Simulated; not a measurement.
SiO2: several calculations on one system

**1. Relaxation**

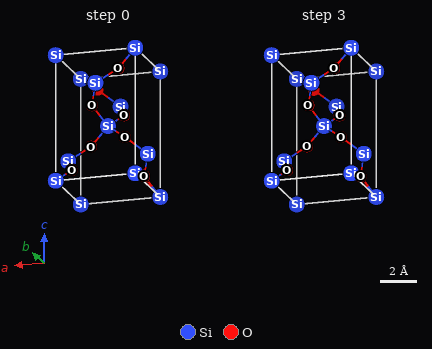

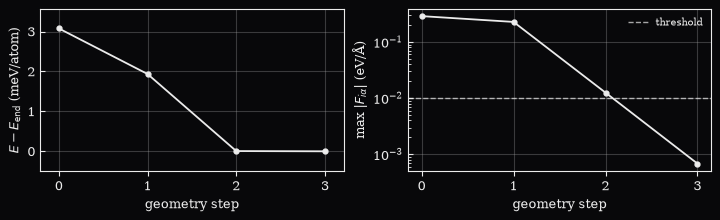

First and last geometry of a relaxation of crystalline SiO₂ (set up in I-42d), with the history of the run. The picture is a ball-and-stick view of the conventional cell (2 times the calculation's cell), seen from a free direction. Lengths and directions refer to the drawn axes.

Case: the database's cell, atoms relaxed.

Level of theory: DFT LDA, scalar-relativistic, plane waves, PAW.

Input file:
```yaml
crystal:
  lattice:
    - [-2.37405, 2.37405, 3.744]
    - [2.37405, -2.37405, 3.744]
    - [2.37405, 2.37405, -3.744]
  atoms:
    - { symbol: Si, position: [0.0, 0.0, 0.0] }
    - { symbol: Si, position: [0.75, 0.25, 0.5] }
    - { symbol: O, position: [0.99838, 0.625, 0.87338] }
    - { symbol: O, position: [0.375, 0.24838, 0.37338] }
    - { symbol: O, position: [0.75162, 0.125, 0.12662] }
    - { symbol: O, position: [0.875, 0.00162, 0.62662] }
basis:
  ecutwfc: 420
kpoints:
  mp_grid: { grid: [8, 8, 8] }
hamiltonian:
  xc: lda
scf:
  occupations: { method: gaussian, width: 0.02 }
output:
  forces: true
  stress: true
  eigenvalues: true
relax:
  adjacent_minimum: "off"
  f_tol: 0.01
  max_steps: 40
```

Command:
```bash
dft run input.yaml --threads 1 --pin off --max-ram 2560MiB --backend cpu --events-out ev --progress --plain --runs-dir out
```

> Read the history and describe the run.

It converged. After 3 geometry steps the energy has fallen by 3.1 meV per atom. Largest force component: 0.29 eV/Å at the start, 0.00068 eV/Å at the end. The largest moves, 0.033 Å, are those of O3, O4, O5 and O6. O4 goes along −a. Si stays in place. The lattice vectors keep their values. Near-neighbour distances that change, for instance: Si1–O3 1.621 → 1.610 Å. Among the angles between lasting bonds that change: Si1–O6–Si2 137.6° → 139.8°. The space group stays I-42d (No. 122).

**2. Relaxation**

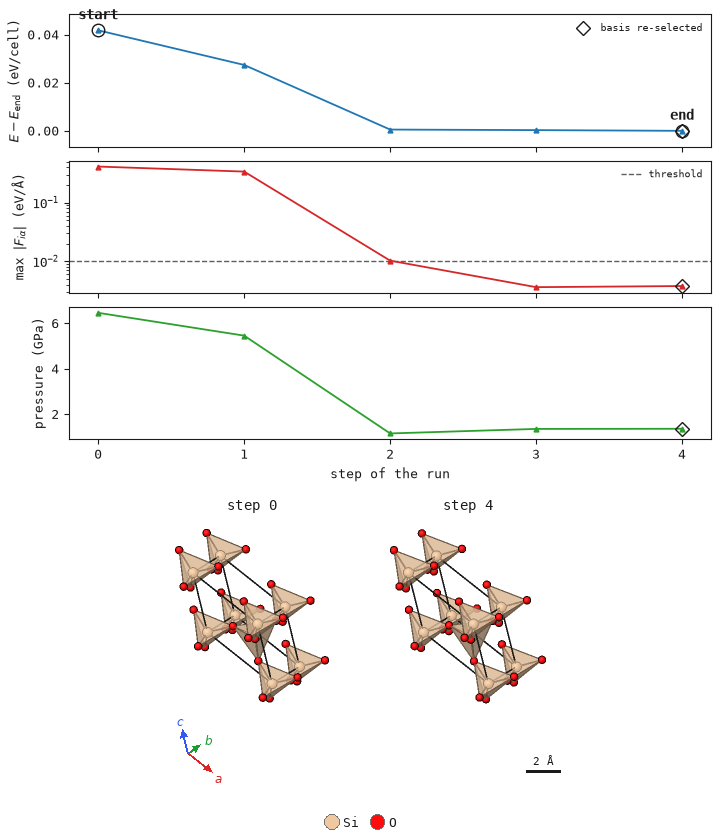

First and last geometry of a relaxation of solid SiO2 (set up in I-42d), with the history of the run. Style: polyhedral. Shown: the cell of the calculation, slightly off an axis.

Case: volume × 0.94, shape and atoms relaxed.

The calculation used DFT LDA, scalar-relativistic, plane waves, PAW. (plane-wave cutoff 420 eV; k-point mesh 8 × 8 × 8; occupations gaussian; smearing width 0.02 eV; no spin polarisation; cell relaxed at fixed volume; force threshold 0.01 eV/Å; at most 30 steps)

> Read the history and describe the run.

It converged. After 3 accepted moves (4 points after the start) the energy has fallen by 41.8 meV per cell of the calculation. The largest force component goes from 0.41 to 0.0038 eV/Å. Pressure: 6.46 GPa at the start and 1.36 GPa at the end. At 1 point the geometry stayed and the basis and grid were re-selected for the new cell (energy shift of 0.3 meV per cell of the calculation at most each time). The largest moves relative to the cell, 0.049 Å, are those of O atoms. Si stays in place. The drawn cell changes at constant volume: a = b = c 4.947 → 4.960 Å (+0.3 %), α 121.8° → 122.3°, β 121.8° → 122.3°, γ 86.9° → 86.1°. Near-neighbour distances that change, for instance: O–Si 1.591 → 1.608 Å. Among the angles between lasting bonds that change: Si–O–Si 141.2° → 138.1°. The space group stays I-42d (No. 122).

**3. A change**

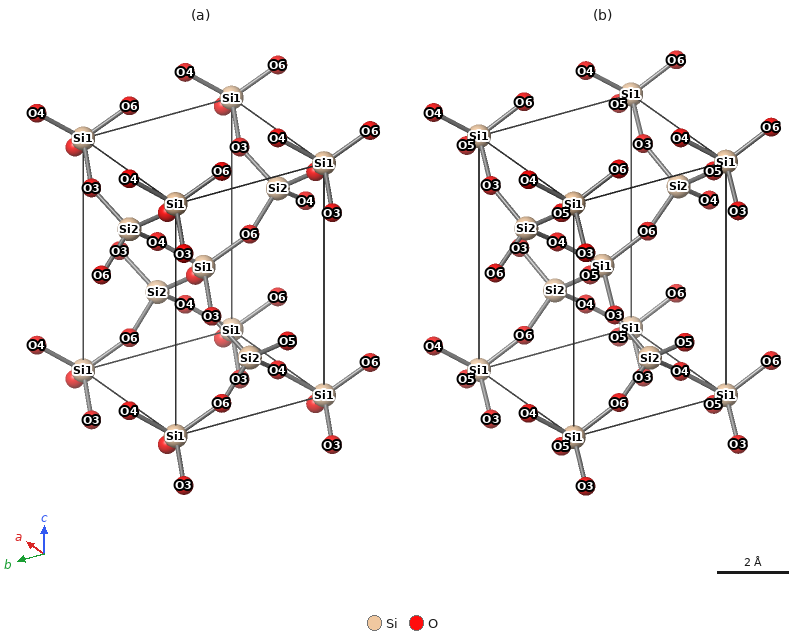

Left: a crystal of SiO2 (set up in I-42d). Right: the same structure after one change, at the same scale. A ball-and-stick model of the conventional cell (2 times the calculation's cell), seen from a free direction. Lengths and directions refer to the drawn axes.

The calculation used DFT LDA, scalar-relativistic, plane waves, PAW. (plane-wave cutoff 420 eV; k-point mesh 8 × 8 × 8; occupations gaussian; smearing width 0.02 eV; no spin polarisation)

> What distinguishes the right structure from the left one?

The volume is changed by +6.0 %. The cell's shape and the atoms are relaxed at that volume.

> And its effect?

It costs 3.0 meV per atom. The pressure goes from 0.0 to −1.1 GPa. The volume changes by +6.0 %, with a = b 4.925 → 5.054 Å (+2.6 %), c 7.287 → 7.335 Å (+0.7 %). The largest moves relative to the cell, 0.12 Å, are those of O3, O4, O5 and O6. O5 goes along +b. Si stays in place. The space group stays I-42d (No. 122).

Wall times with 6 atoms in the input: LDA relaxation, 88 s; LDA fixed-volume relaxation (2 runs), 1.7 to 1.8 min each; LDA single point, 4.2 min. They ran on one thread of Intel Xeon at 2.5 GHz (Skylake/Cascade Lake). The times give a sense of scale, and aren't a controlled comparison. The hosts were shared, and the program was a development build.
